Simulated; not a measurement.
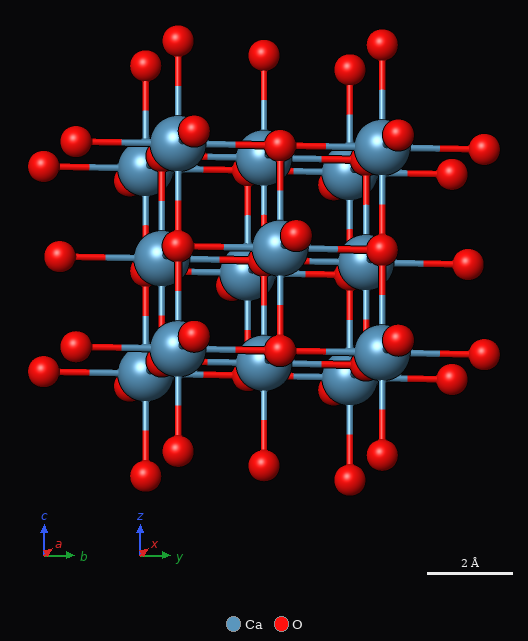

Energy scan for a crystal of CaO (Fm-3m), in which the ratio of the cell's length along z to its lengths across, counted as 1 for the reference, is changed at fixed volume (a tetragonal or Bain path), with the atoms kept at their fractional coordinates. x, y and z are the Cartesian axes of the input. The picture shows the reference cell. Style: ball-and-stick. Shown: the conventional cell (4 times the calculation's cell), along the a axis, with a slight tilt. Lengths and directions refer to the drawn axes.

These are results of DFT r2SCAN, scalar-relativistic, plane waves, PAW, not measurements. Settings: plane-wave cutoff 500 eV; k-point mesh 10 × 10 × 10; occupations gaussian; smearing width 0.05 eV; no spin polarisation. Energies (free energies at the smearing named) are counted from the cell as listed in its source, which wasn't relaxed.

The input:
```yaml
crystal:
  lattice:
    - [0.0, 2.449, 2.449]
    - [2.449, 0.0, 2.449]
    - [2.449, 2.449, 0.0]
  atoms:
    - { symbol: Ca, position: [0.0, 0.0, 0.0] }
    - { symbol: O, position: [0.5, 0.5, 0.5] }
basis:
  ecutwfc: 500
kpoints:
  mp_grid: { grid: [10, 10, 10] }
hamiltonian:
  xc: r2scan
scf:
  occupations: { method: gaussian, width: 0.05 }
output:
  forces: true
  stress: true
  eigenvalues: true
```

Launched with:
```bash
dft run input.yaml --threads 1 --pin off --max-ram 2560MiB --backend cpu --events-out ev --progress --plain --runs-dir out
```

**Give the energy at each point (the relative ratio: 0.650, 0.707, 0.780, 0.850, 0.920, 0.960, 1.000, 1.050, 1.100, 1.200, 1.300, 1.414, 1.500).**

| axial ratio over its reference value | energy change (meV/atom) |
| --- | --- |
| 0.650 | 1578 |
| 0.707 | 849 |
| 0.780 | 350 |
| 0.850 | 125 |
| 0.920 | 28 |
| 0.960 | 6 |
| 1.000 | 0 |
| 1.050 | 8 |
| 1.100 | 29 |
| 1.200 | 103 |
| 1.300 | 212 |
| 1.414 | 379 |
| 1.500 | 536 |

Of the computed points the lowest is at the relative ratio 1.00, 0 meV/atom. The end points stand at 1578 meV/atom (0.65) and 536 meV/atom (1.50). The unrelaxed reference is under a pressure of −6.5 GPa. The distortion takes the space group from Fm-3m to I4/mmm. At the relative ratio 1.50 the cell of the drawing goes a 4.898 → 4.279 Å, b 4.898 → 4.279 Å, c 4.898 → 6.418 Å.

The computed profile:

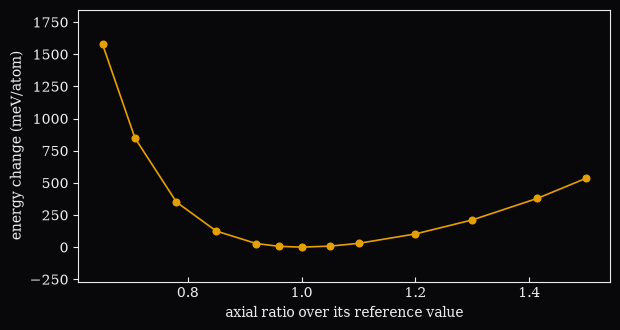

Cost: 13 of the runs behind this (r2SCAN single point; inputs of 2 atoms) needed 3.2 to 7.1 s of wall time each (median 5.3 s), on one thread of Arm Neoverse V1. The hosts were shared, and the program was a development build.
